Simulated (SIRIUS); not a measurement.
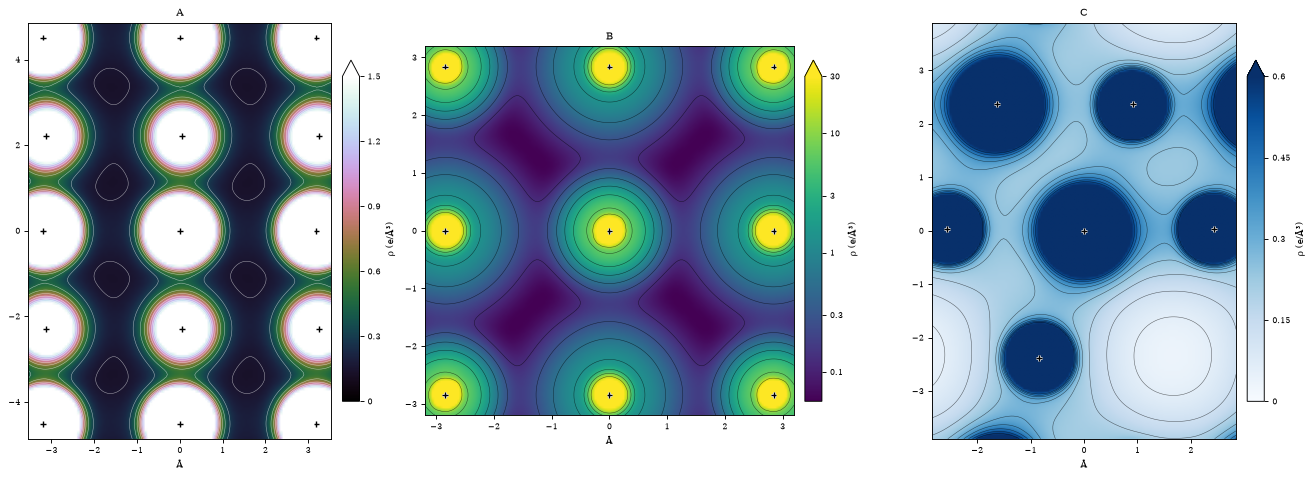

The electron density of 3 systems, each on a plane through atoms (crosses mark nuclei in the plane).

Theory: Kohn-Sham DFT of a periodic cell, PBEsol, all-electron FP-LAPW in SIRIUS.

System 1: CaS, the (100) plane of the conventional cell. Space group Fm-3m.

```cif
data_structure
_symmetry_space_group_name_H-M 'P 1'
_symmetry_Int_Tables_number 1
_cell_length_a 5.6860
_cell_length_b 5.6860
_cell_length_c 5.6860
_cell_angle_alpha 90.000
_cell_angle_beta 90.000
_cell_angle_gamma 90.000
_cell_volume 183.83
loop_
_atom_site_label
_atom_site_type_symbol
_atom_site_fract_x
_atom_site_fract_y
_atom_site_fract_z
_atom_site_occupancy
Ca1 Ca 0.00000 0.00000 0.00000 1
Ca2 Ca 0.50000 0.50000 0.00000 1
Ca3 Ca 0.50000 0.00000 0.50000 1
Ca4 Ca 0.00000 0.50000 0.50000 1
S1 S 0.50000 0.00000 0.00000 1
S2 S 0.00000 0.50000 0.00000 1
S3 S 0.00000 0.00000 0.50000 1
S4 S 0.50000 0.50000 0.50000 1
```

System 2: Al₃Cu₂, the (110) plane of the conventional cell. Space group P1; a cell that goes back to a database of computed crystals (as listed there, or changed since), not necessarily the ambient phase; not relaxed (largest force 0.6 eV/Å).

```cif
data_structure
_symmetry_space_group_name_H-M 'P 1'
_symmetry_Int_Tables_number 1
_cell_length_a 4.0920
_cell_length_b 4.0920
_cell_length_c 4.9928
_cell_angle_alpha 90.000
_cell_angle_beta 90.000
_cell_angle_gamma 120.000
_cell_volume 72.40
loop_
_atom_site_label
_atom_site_type_symbol
_atom_site_fract_x
_atom_site_fract_y
_atom_site_fract_z
_atom_site_occupancy
Cu1 Cu 0.33797 0.66979 0.16768 1
Cu2 Cu 0.66507 0.32861 0.84105 1
Al1 Al 0.33707 0.65997 0.65487 1
Al2 Al 0.67891 0.34223 0.35039 1
Al3 Al 0.01318 0.01813 0.99980 1
```

System 3: HfN, the (11̄0) plane of the conventional cell. Space group P1; not relaxed (largest force 1.4 eV/Å).

```xyz
2
Lattice="-2.2560 0.0000 -2.2560 -2.2560 2.2560 0.0000 0.0000 2.2560 -2.2560" Properties=species:S:1:pos:R:3 pbc="T T T"
Hf   -2.2606    2.2831   -4.4283
N    -2.2188    2.2570   -2.2793
```

> Which map belongs to which system?

Panel A is system 3, HfN: the plane holds Hf and N. Hf–Hf (3.19 Å): ρ at the midpoint is about 0.19 e/Å³. Panel B is system 1, CaS: the plane holds Ca and S. Ca–S (2.84 Å): ρ at the midpoint is about 0.2 e/Å³, with its minimum of 0.18 e/Å³ about 1.3 Å from Ca. Panel C is system 2, Al₃Cu₂: the plane holds Cu and Al. Al–Cu (2.43 Å): ρ at the midpoint is about 0.35 e/Å³.

Time and hardware: 3 timed runs behind this (PBEsol single point; inputs of 2 to 5 atoms) took 38 s to 25 min of wall time each, on one thread of Arm Neoverse V1 or Arm Neoverse V2. The hosts were shared, so the times are rough.
